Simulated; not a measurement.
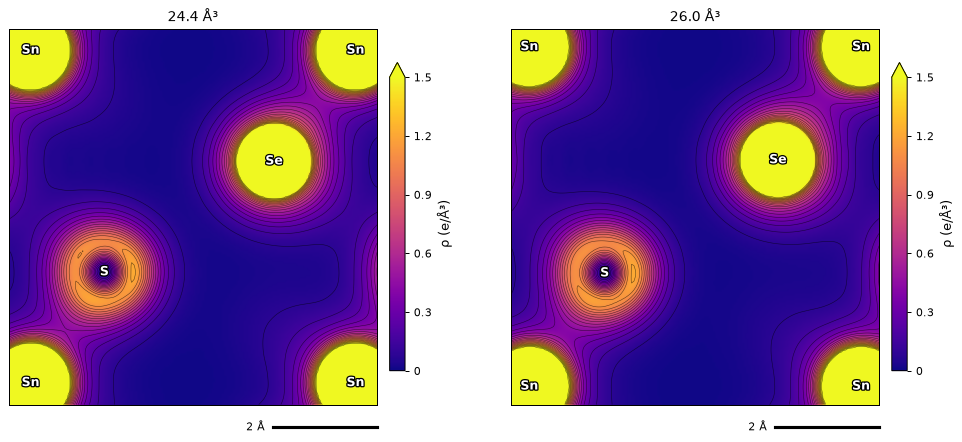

SnSeS. The valence pseudo-density of cells scaled evenly to different volumes (given per atom above each panel), on the (110) plane of each (indices in the axes of the cell below), at one length scale and on one colour scale.

A structure from a database of computed crystals, not necessarily the ambient phase.

The calculation used an electronic-structure code, Kohn-Sham DFT of a periodic cell, PBE, built-in PAW.

Core electrons are frozen (PAW), and the valence fields are smoothed inside the atomic spheres.

The largest cell:

```xyz
3
Lattice="3.7602 0.0000 0.0000 -1.8801 3.2564 0.0000 0.0000 0.0000 6.3640" Properties=species:S:1:pos:R:3 pbc="T T T"
Sn    0.0000    2.1710    0.0487
Se    0.0000    0.0000    4.8221
S     1.8801    1.0855    1.4933
```

| volume (Å³/atom) | Sn–S contact in the plane (Å) | ρ at its midpoint (e/Å³) | pressure (GPa) | gap on the mesh (eV) | 
| --- | --- | --- | --- | --- |
| 24.42 | 2.554 | 0.458 | 7.0 | 1.11 | 
| 24.94 | 2.572 | ? | ? | ? | 
| 25.98 | 2.608 | 0.420 | 2.0 | 1.00 | 

Question: Estimate the missing row, and compare with the calculation.

Answer: Over the known rows ln ρ falls by 1.60 per Å of Sn–S distance (the line through the two), which gives 0.445 e/Å³ at 2.572 Å; the calculation gives 0.445 e/Å³. For the pressure, a straight line in volume between the neighbouring rows gives 5.3 GPa; the calculation gives 5.1. For the gap on the mesh, a straight line in volume between the neighbouring rows gives 1.07 eV; the calculation gives 1.07.

Timing: 3 timed runs behind this (PBE single point; inputs of 3 atoms) took 4.3 to 4.5 s of wall time each, on one thread of Intel Xeon at 2.3 GHz. Launch command: `dft run input.yaml --threads 1 --pin off --max-ram 3584MiB --backend cpu --events-out ev --progress --plain --runs-dir out`. The hosts were shared, so the times are rough. The program was a development build.
